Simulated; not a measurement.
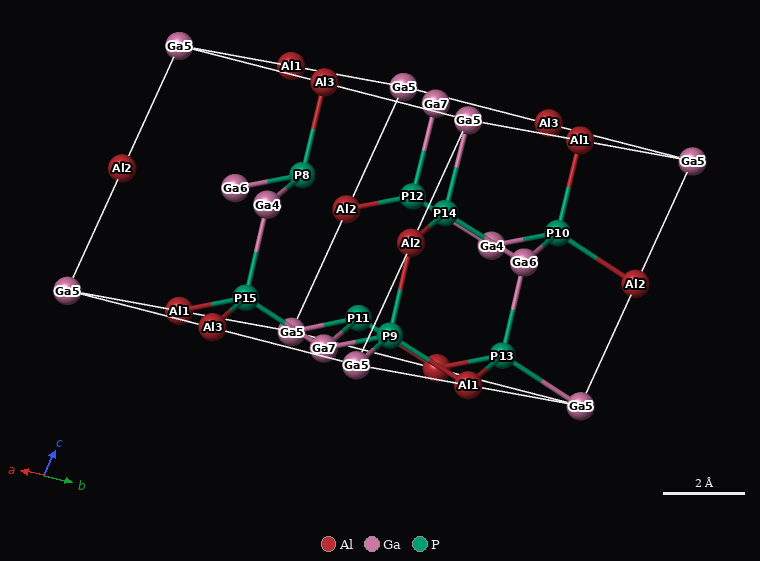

The structure as given in the input (ball-and-stick view of the cell of the calculation, seen at an oblique angle; atoms are numbered from 1 in the order of the input). An atom can appear more than once, as a periodic image. Near neighbours in the periodic cell (some may lie outside the picture): Al has 4 P at 2.38 Å; Ga has 4 P at 2.39 Å; P has 1 Al at 2.38 Å and 2 Ga at 2.39 Å; P has 2 Al at 2.38 Å and 2 Ga at 2.39 Å.

**Al3Ga4P8: a changed input and its effect**

System: Al3Ga4P8 (defect cell, 15 atoms in the cell).
Method of the first run: DFT PBE, scalar-relativistic, plane waves, PAW, spin-polarised.

The structure derives from a Materials Project entry. Text and figures count atoms from 1; the logs count them from 0 in places.

### Input, the first run
```yaml
crystal:
  lattice:
    - [3.896075143, 3.896075143, -5.5019999376]
    - [-3.896075143, 3.896075143, 5.5019999376]
    - [3.896075143, -3.896075143, 5.5019999376]
  atoms:
    - { symbol: Al, position: [0.5, 0.0, 0.0] }
    - { symbol: Al, position: [0.0, -0.0023218716, 0.4976781284] }
    - { symbol: Al, position: [0.0, 0.5023218716, 0.0023218716] }
    - { symbol: Ga, position: [0.0, 0.4984842435, 0.5015157565] }
    - { symbol: Ga, position: [0.0, 0.0015157565, -0.0015157565] }
    - { symbol: Ga, position: [0.5030315129, 0.0015157565, 0.5015157565] }
    - { symbol: Ga, position: [0.4969684871, 0.4984842435, -0.0015157565] }
    - { symbol: P, position: [0.750139679, 0.3772298392, 0.6273695182], spin: 0.75 }
    - { symbol: P, position: [0.7490314164, 0.8744154788, 0.1234468952] }
    - { symbol: P, position: [0.2509685836, 0.8744154788, 0.6253840624] }
    - { symbol: P, position: [0.249860321, 0.3772298392, 0.1270901601], spin: 0.75 }
    - { symbol: P, position: [0.249860321, 0.3726304818, 0.6227701608], spin: 0.75 }
    - { symbol: P, position: [0.2509685836, 0.8765531048, 0.1255845212] }
    - { symbol: P, position: [0.750139679, 0.8729098399, 0.6227701608], spin: 0.75 }
    - { symbol: P, position: [0.7490314164, 0.3746159376, 0.1255845212] }
  host:
    lattice:
      - [3.896075143, 0.0, 0.0]
      - [0.0, 3.896075143, 0.0]
      - [0.0, 0.0, 5.5019999376]
    atoms:
      - { symbol: Al, position: [0.5, 0.5, 0.5] }
      - { symbol: Ga, position: [0.0, 0.0, 0.0] }
      - { symbol: P, position: [0.0, 0.5, 0.2511565549] }
      - { symbol: P, position: [0.5, 0.0, 0.7488434451] }
basis:
  ecutwfc: 420
  xc_grid: 2
kpoints:
  mp_grid: { grid: [3, 3, 3], shift: [0.0, 0.0, 0.0] }
hamiltonian:
  xc: pbe
scf:
  occupations: { method: gaussian, width: 0.01 }
output:
  forces: true
  stress: false
  eigenvalues: true
  populations: true
  charged_corrections:
    defect_position: [0.5, 0.5, 0.5]
    epsilon: [[11.5754, 0.0, 0.0], [0.0, 11.5754, 0.0], [0.0, 0.0, 11.6347]]
  write_density: true
  write_potential: true
  elf: true
  volumetric_format: npy
magnetization:
  spin_polarized: true
relax:
  adjacent_minimum: "off"
  f_tol: 0.025
  max_steps: 45
```

Command:
```bash
dft run input.yaml --threads 4 --pin off --max-ram 10240MiB --backend cpu --events-out ev --progress --plain --runs-dir out
```

Hardware: 4 threads of Intel Xeon @ 2.50GHz (Skylake/Cascade Lake), 189 GiB of memory available, shared host.

### Output, shortened to warnings, some set-up lines, iterations and results (the first run)
```
Basis set: ecut = 420 eV, 6463 PW (Γ), exchange–correlation on 108×108×108 points (8 copies of the dense FFT grid, shifted against one another)
Symmetry: 8 space group operations
k-points: 6 of 27 (time reversal used)
Initial density: superposition of atomic densities (chi_scale 0.1, normalization cell)
[...]
SCF iter   1: F=—  HF=-22795.410202 eV  |F-HF|=—  |Δ(HF+E_count)|=         —  Δρ=2.31e-2 (↑2.00e-2 ↓2.31e-2)  dr2=6.99e0  dr2_m=1.21e-1  M=1.074 μB ∫|m|=1.383 μB  β_m=0.30  …
SCF iter   2: F=—  HF=-22794.411233 eV  |F-HF|=—  |Δ(HF+E_count)|=   9.99e-1  Δρ=1.66e-2 (↑1.43e-2 ↓1.66e-2)  dr2=3.17e0  dr2_m=6.49e-2  M=1.074 μB ∫|m|=1.323 μB  β_m=0.30  …
SCF iter   3: F=—  HF=-22793.785878 eV  |F-HF|=—  |Δ(HF+E_count)|=   6.25e-1  Δρ=6.16e-3 (↑5.66e-3 ↓6.16e-3)  dr2=2.20e-1  dr2_m=5.37e-2  M=0.705 μB ∫|m|=1.034 μB  β_m=0.30  …
SCF iter   4: F=—  HF=-22793.812655 eV  |F-HF|=—  |Δ(HF+E_count)|=   2.68e-2  Δρ=4.22e-3 (↑4.22e-3 ↓4.20e-3)  dr2=3.00e-2  dr2_m=4.69e-2  M=0.419 μB ∫|m|=0.737 μB  β_m=0.30  …
SCF iter   5: F=—  HF=-22793.853081 eV  |F-HF|=—  |Δ(HF+E_count)|=   4.04e-2  Δρ=3.87e-3 (↑3.87e-3 ↓3.56e-3)  dr2=7.52e-3  dr2_m=4.07e-2  M=0.186 μB ∫|m|=0.499 μB  β_m=0.30  …
[... 18 lines ...]
relax step   1: F+E_penalty+E_count = -22793.92458744 eV  Δ(F+E_penalty+E_count) = +0.000e0 eV  max|allowed force component| = 7.917e-3 eV/Å  Δτ_max = 0.0000 Å  (22 SCF …
SCF iter   1: F=—  HF=-22793.924587 eV  |F-HF|=—  |Δ(HF+E_count)|=         —  Δρ=2.24e-7 (↑2.24e-7 ↓2.02e-7)  dr2=1.17e-10  dr2_m=1.09e-10  M=0.111 μB ∫|m|=0.137 μB  β_m=0.30 …
SCF iter   2: F=-22793.924587 eV  HF=-22793.924587 eV  |F-HF|=8.00e-11  |Δ(HF+E_count)|=  8.00e-11  Δρ=1.67e-7 (↑1.67e-7 ↓1.50e-7)  dr2=5.94e-11  dr2_m=6.23e-11  M=0.111 μB …
SCF 2 converged in 2 iterations: F = -22793.924587 eV  dr2 = 5.94e-11
relax step   2: F+E_penalty+E_count = -22793.92458744 eV  Δ(F+E_penalty+E_count) = -2.910e-11 eV  max|allowed force component| = 7.916e-3 eV/Å  Δτ_max = 0.0000 Å  (2 SCF …
SCF converged after 2 iterations
Magnetization: 0.1114 μB (50.5557 up, 50.4443 down)
Absolute magnetization: 0.1371 μB (∫|ρ↑−ρ↓|, with the PAW one-centre terms)
Spin contamination: 0.0004 ħ² per cell (⟨S²⟩ above its minimum at these occupations)
Per-site moments (μB) at R_I (Å): [(3.0362929475024638e-5, 0.9826888127601526), (0.00010011754843405374, 0.9817227019672058), (0.00010011754843414157, 0.9817227019672058), (0.00019348633717475465, 0.9856240402850469), (0.0001934863371745165, 0.9856240402850474), (0.00019348633717458706, …
Free energy (F): -22793.924587 eV
Harris-Foulkes:  -22793.924587 eV  (|F-HF|=8.00e-11)
Internal energy: -22793.924252 eV  (E = F + TS)
E sigma→0 (E₀):  -22793.924420 eV
Entropy (-TS):   -0.000335 eV (-0.022 meV/atom)
Fermi energy:    5.273024 eV
--- Per-component energies (eV) ---
  E_band       = -337.620973
  E_kinetic    = 1079.844441
  E_local      = -10588.362951  (includes V_loc(G=0)·N_el)
  E_nonlocal   = 2002.083799
  E_hartree    = 4841.015353
  E_xc         = -879.764962
  E_vxc        = -794.508102  (∫ρ·V_xc dr)
  E_paw        = -13913.819652  (= ΣΔE_a)
  E_vpaw       = -1718.708441  (= ΣTr[D̂ρ^β])
  E_aug_tail   = -0.000394  (compensation charges beyond the density's cutoff)
  E_ewald      = -5334.919886
  E_smearing   = -0.000335  (= −TS)
  E_closure    = -0.000000  (closes the sum)
  Σ components = -22793.924587   (vs F -22793.924587, Δ=0.00e0)
--- Forces (eV/Å), atoms counted from 1 ---
  atom   1  Al     0.00000000     0.00000000     0.00000000
  atom   2  Al     0.00000000     0.00000000    -0.00791640
  atom   3  Al     0.00000000     0.00000000     0.00791640
  atom   4  Ga     0.00476797    -0.00476797     0.00000000
  atom   5  Ga    -0.00476797     0.00476797     0.00000000
  atom   6  Ga     0.00476797     0.00476797     0.00000000
  atom   7  Ga    -0.00476797    -0.00476797     0.00000000
  atom   8  P      0.00705937    -0.00000000     0.00212162
  atom   9  P      0.00422558     0.00000000     0.00229139
  atom  10  P     -0.00422558     0.00000000     0.00229139
  atom  11  P     -0.00705937    -0.00000000     0.00212162
  atom  12  P     -0.00000000    -0.00705937    -0.00212162
  atom  13  P     -0.00000000    -0.00422558    -0.00229139
  atom  14  P     -0.00000000     0.00705937    -0.00212162
[...]
```

The input of the second run differs as follows (lines with − go, lines with + come):
```diff
-    - { symbol: P, position: [0.750139679, 0.3772298392, 0.6273695182], spin: 0.75 }
+    - { symbol: P, position: [0.750139679, 0.3772298392, 0.6273695182], spin: 0.5 }
-    - { symbol: P, position: [0.249860321, 0.3772298392, 0.1270901601], spin: 0.75 }
-    - { symbol: P, position: [0.249860321, 0.3726304818, 0.6227701608], spin: 0.75 }
+    - { symbol: P, position: [0.249860321, 0.3772298392, 0.1270901601], spin: 0.5 }
+    - { symbol: P, position: [0.249860321, 0.3726304818, 0.6227701608], spin: 0.5 }
-    - { symbol: P, position: [0.750139679, 0.8729098399, 0.6227701608], spin: 0.75 }
+    - { symbol: P, position: [0.750139679, 0.8729098399, 0.6227701608], spin: 0.5 }
+total_charge: -1
```

Predict how the results change.

The total energies belong to different systems, so their difference says nothing on which is more stable or more accurate. The net moment of the cell goes from 0.11 to 1.19 μB. A charged cell is computed with a uniform neutralising background, so its energy and pressure depend on the cell and aren't those of a real crystal. The SCF takes 25 iterations over all geometry steps against 24.

### Output, shortened to warnings, some set-up lines, iterations and results (the second run)
```
Basis set: ecut = 420 eV, 6463 PW (Γ), exchange–correlation on 108×108×108 points (8 copies of the dense FFT grid, shifted against one another)
Symmetry: 8 space group operations
k-points: 6 of 27 (time reversal used)
Initial density: superposition of atomic densities (chi_scale 0.1, normalization cell)
[...]
SCF iter   1: F=—  HF=-22791.744545 eV  |F-HF|=—  |Δ(HF+E_count)|=         —  Δρ=2.53e-2 (↑2.36e-2 ↓2.53e-2)  dr2=1.13e1  dr2_m=3.43e-2  M=1.185 μB ∫|m|=1.299 μB  β_m=0.30  …
SCF iter   2: F=—  HF=-22789.490418 eV  |F-HF|=—  |Δ(HF+E_count)|=    2.25e0  Δρ=1.62e-2 (↑1.51e-2 ↓1.62e-2)  dr2=4.28e0  dr2_m=1.91e-2  M=1.185 μB ∫|m|=1.277 μB  β_m=0.30  …
SCF iter   3: F=—  HF=-22788.469400 eV  |F-HF|=—  |Δ(HF+E_count)|=    1.02e0  Δρ=6.08e-3 (↑5.88e-3 ↓6.08e-3)  dr2=3.33e-1  dr2_m=1.09e-2  M=1.185 μB ∫|m|=1.259 μB  β_m=0.30  …
SCF iter   4: F=—  HF=-22788.464023 eV  |F-HF|=—  |Δ(HF+E_count)|=   5.38e-3  Δρ=2.68e-3 (↑2.68e-3 ↓2.30e-3)  dr2=6.39e-2  dr2_m=6.22e-3  M=1.185 μB ∫|m|=1.248 μB  β_m=0.30  …
SCF iter   5: F=—  HF=-22788.482177 eV  |F-HF|=—  |Δ(HF+E_count)|=   1.82e-2  Δρ=1.35e-3 (↑1.35e-3 ↓1.13e-3)  dr2=5.93e-3  dr2_m=3.57e-3  M=1.185 μB ∫|m|=1.241 μB  β_m=0.30  …
[... 21 lines ...]
SCF iter   5: F=—  HF=-22788.593548 eV  |F-HF|=—  |Δ(HF+E_count)|=   5.85e-7  Δρ=2.84e-6 (↑2.84e-6 ↓2.83e-6)  dr2=1.06e-7  dr2_m=1.76e-9  M=1.185 μB ∫|m|=1.214 μB  β_m=0.66  …
SCF iter   6: F=-22788.593548 eV  HF=-22788.593548 eV  |F-HF|=2.51e-8  |Δ(HF+E_count)|=   7.32e-8  Δρ=1.26e-6 (↑1.26e-6 ↓1.23e-6)  dr2=2.34e-8  dr2_m=3.28e-10  M=1.185 μB …
SCF iter   7: F=-22788.593548 eV  HF=-22788.593548 eV  |F-HF|=9.24e-10  |Δ(HF+E_count)|=   3.01e-8  Δρ=2.37e-7 (↑2.34e-7 ↓2.37e-7)  dr2=1.00e-9  dr2_m=5.39e-12  M=1.185 μB …
SCF 3 converged in 7 iterations: F = -22788.593548 eV  dr2 = 1.00e-9
relax step   3: F+E_penalty+E_count = -22788.59354829 eV  Δ(F+E_penalty+E_count) = -1.905e-3 eV  max|allowed force component| = 1.162e-2 eV/Å  Δτ_max = 0.0073 Å  (7 SCF …
SCF converged after 7 iterations
Magnetization: 1.1852 μB (51.5926 up, 50.4074 down)
Absolute magnetization: 1.2151 μB (∫|ρ↑−ρ↓|, with the PAW one-centre terms)
Spin contamination: 0.0083 ħ² per cell (⟨S²⟩ above its minimum at these occupations)
Per-site moments (μB) at R_I (Å): [(0.0006055784894595644, 0.9861977526969731), (0.003342698679146283, 0.9841597121120274), (0.00334269867914643, 0.9841597121120274), (0.0040494185888827845, 0.9850127429337504), (0.004049418588882613, 0.9850127429337504), (0.004049418588882725, 0.9850127429337504), …
Free energy (F): -22788.593548 eV
Harris-Foulkes:  -22788.593548 eV  (|F-HF|=9.24e-10)
Internal energy: -22788.593469 eV  (E = F + TS)
E sigma→0 (E₀):  -22788.593509 eV
Entropy (-TS):   -0.000079 eV (-0.005 meV/atom)
Fermi energy:    5.401957 eV
--- Per-component energies (eV) ---
  E_band       = -330.415755
  E_kinetic    = 1091.224209
  E_local      = -10541.399293  (includes V_loc(G=0)·N_el)
  E_nonlocal   = 2004.375067
  E_hartree    = 4820.442593
  E_xc         = -889.263507
  E_vxc        = -806.808907  (∫ρ·V_xc dr)
  E_paw        = -13914.108529  (= ΣΔE_a)
  E_vpaw       = -1718.692059  (= ΣTr[D̂ρ^β])
  E_aug_tail   = -0.000419  (compensation charges beyond the density's cutoff)
  E_ewald      = -5359.863590
  E_smearing   = -0.000079  (= −TS)
  E_closure    = -0.000000  (closes the sum)
  E_deformation_potential = -11.681691  (in the stress; not in F)
  Σ components = -22788.593548   (vs F -22788.593548, Δ=0.00e0)
--- Forces (eV/Å), atoms counted from 1 ---
  atom   1  Al     0.00000000     0.00000000     0.00000000
  atom   2  Al     0.00000000     0.00000000     0.00154347
  atom   3  Al     0.00000000     0.00000000    -0.00154347
  atom   4  Ga     0.00891475    -0.00891475     0.00000000
  atom   5  Ga    -0.00891475     0.00891475     0.00000000
  atom   6  Ga     0.00891475     0.00891475    -0.00000000
  atom   7  Ga    -0.00891475    -0.00891475    -0.00000000
  atom   8  P      0.00061145     0.00000000    -0.01162166
  atom   9  P     -0.00520963    -0.00000000     0.01018410
  atom  10  P      0.00520963    -0.00000000     0.01018410
  atom  11  P     -0.00061145     0.00000000    -0.01162166
  atom  12  P     -0.00000000    -0.00061145     0.01162166
  atom  13  P     -0.00000000     0.00520963    -0.01018410
[...]
```

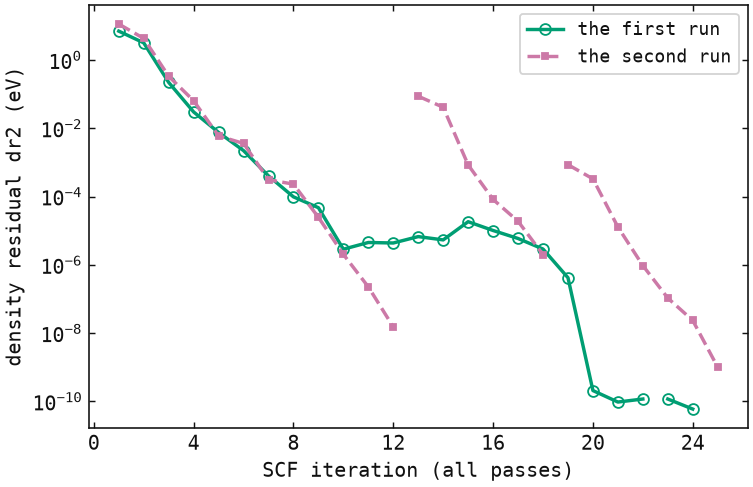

Convergence of the two runs: density residual dr2 against the SCF iteration. A break in a curve parts two SCF passes. The first run takes 24 iterations in all, and the second run takes 25.

### The two runs side by side

| quantity | the first run | the second run |
| --- | --- | --- |
| outcome | converged | converged |
| free energy per atom (eV) | −1519.5950 | −1519.2396 |
| gap on the mesh (eV) | 0.00 | 0.00 |
| net moment of the cell (μB) | 0.11 | 1.19 |
| absolute moment of the cell (μB) | 0.14 | 1.22 |
| largest force (eV/Å) | 0.008 | 0.013 |
| SCF iterations | 24 | 25 |
| irreducible k-points | 6 | 6 |
| wall time (shared host) | 64 s | 66 s |

For the first run: Warnings: starting moments were lost or changed. For the second run: The cell is charged and computed with a neutralising background, so its energy and pressure depend on the cell and aren't those of a real crystal.
